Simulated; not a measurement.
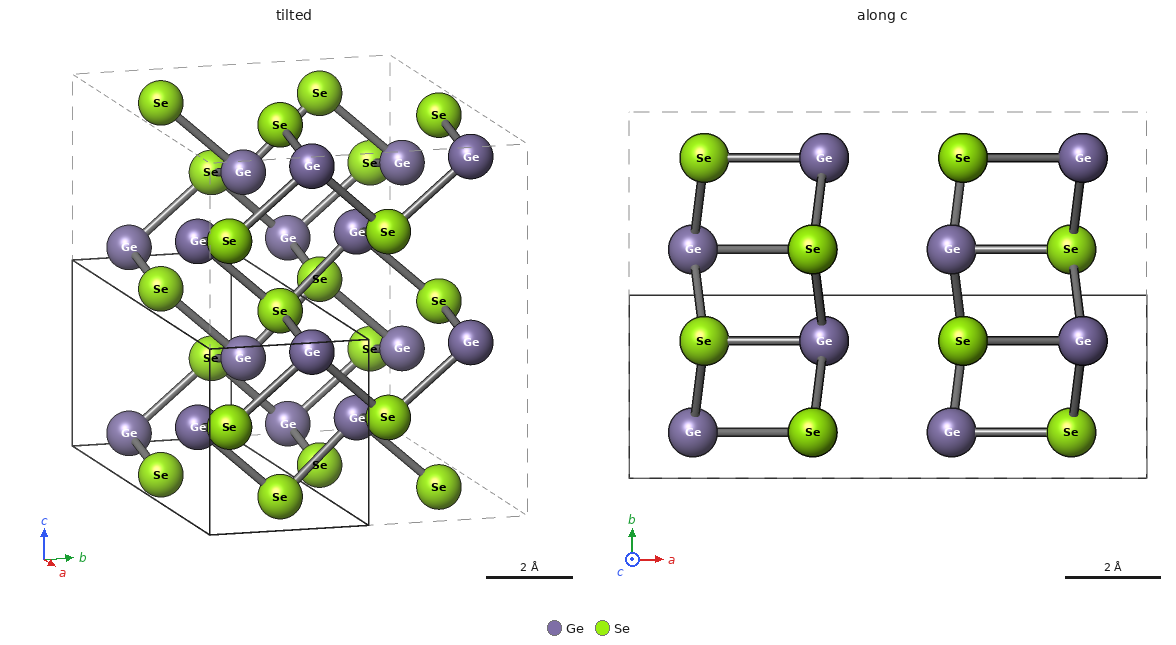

The image is a ball-and-stick drawing of a crystal, viewed slightly off an axis and along the c axis. A 1×2×2 array of cells is drawn; the conventional unit cell has the solid edges.

GeSe, space group Pnma (No. 62), a = 10.96 Å, b = 3.88 Å, c = 4.43 Å, α = 90.00°, β = 90.00°, γ = 90.00°.

The numbers come from DFT PBE+D3(BJ), scalar-relativistic, plane waves, PAW, using a 420 eV plane-wave basis, the zone sampled with 4×8×6 points, Gaussian smearing of 0.02 eV, no spin polarisation.

Does it come out as a metal, or with a gap?

Answer. A semiconductor at this level, with a gap of 0.73 eV on the k-mesh (the true edges may lie between mesh points, so the gap can be somewhat smaller).

The initial geometry was a structure as deposited in the Crystallography Open Database. The final geometry of a relaxation with DFT PBE+D3(BJ), scalar-relativistic, plane waves, PAW is shown.

Timing: a run of the PBE+D3(BJ) cell relaxation behind this (8 atoms in its input) took 4.3 min of wall time on 2 threads of AMD EPYC 7R43 (Zen 3), with a peak memory of 0.92 GiB. The host was shared with other jobs. The program was a development build.
